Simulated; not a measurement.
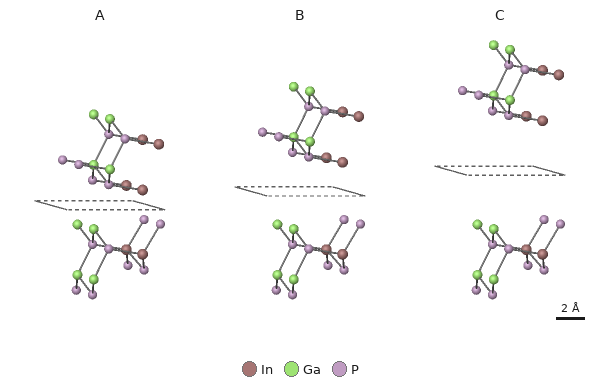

Frames of a one-coordinate scan of a crystal of InGaP2 (R3m). Style: ball-and-stick. Shown: the layers on both sides of the dashed plane, from the side, nearly along that plane.

These are results of DFT LDA, scalar-relativistic, plane waves, PAW, not measurements. Set-up: plane-wave cutoff 420 eV; k-point mesh 9 × 5 × 4; occupations gaussian; smearing width 0.03 eV; no spin polarisation. Energies (free energies at the smearing named) are counted from the cell as listed in its source, which wasn't relaxed.

Which coordinate changes from frame to frame?

The crystal is pulled apart rigidly along the normal of the (0 1 −1) plane of the conventional cell, at a cut between a plane of P below and one of In above, 1.32 Å apart. In the frames the opening is 1.00 Å (A), 3.00 Å (B), 6.00 Å (C). One cut stands in each cell, which starts 10.4 Å high; nothing is relaxed, and the dashed outline marks the cut. Their energies are 1.640 J/m², 3.185 J/m², 3.285 J/m².

Cost: 12 of the runs behind this (LDA single point; inputs of 12 atoms) needed 39 to 91 s of wall time each (median 53 s), on 2 threads of Intel Xeon 6975P-C (Granite Rapids). The hosts were shared, and the program was a development build.
